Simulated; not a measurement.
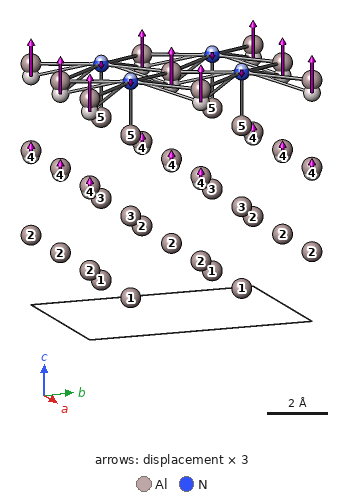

A constrained relaxation of a slab of composition Al$_{6}$N (cut from the Fm-3m phase). The starting structure is drawn faded, the final one solid; purple arrows show the displacements, 3 times their true length.

The picture is a ball-and-stick view of the 2 × 2 repeat of the cell, outlined in the plane, without the vacuum, seen slightly off an axis.

Case: N put over an Al atom of a lower plane. The slab is the (1 1 0) face of Al with N on it. 3 atoms are held fixed.

Computed with an electronic-structure code, DFT PBEsol, scalar-relativistic, plane waves, PAW. Settings: plane-wave cutoff 420 eV; k-point mesh 10 × 7 × 1; occupations gaussian; smearing width 0.1 eV; no spin polarisation; dipole correction; atoms relaxed in a fixed cell; force threshold 0.03 eV/Å; at most 70 steps.

> Which element moves most?

Aluminium: up to 0.44 Å, against 0.09 Å for nitrogen.

> What did the optimiser do to the structure, and how much energy did it gain?

The atom that moves furthest is an Al atom (0.44 Å along the normal (+c)). By element the largest moves are Al 0.44 Å, N 0.09 Å. The cell stays as it was. Some distances before and after: Al–N 2.546 → 2.462 Å, Al–N 1.920 → 1.848 Å. Over 4 geometry steps the energy falls by 0.587 eV per cell of the calculation. The largest force component left free by the constraints goes from 2.2 to 0.023 eV/Å.

Limits of the set-up: the cell has an odd number of electrons but was run without spin polarisation; the periodic images lie only 2.8 Å apart, so the values are limited by the cell's size.

Timing: the PBEsol relaxation behind this (7 atoms in its input) took 43 s of wall time on one thread of Intel Xeon 6975P-C (Granite Rapids), with a peak memory of 0.5 GiB. Launch command: `dft run input.yaml --threads 1 --pin off --max-ram 2560MiB --backend cpu --events-out ev --progress --plain --runs-dir out`. The host was shared, and the program was a development build.
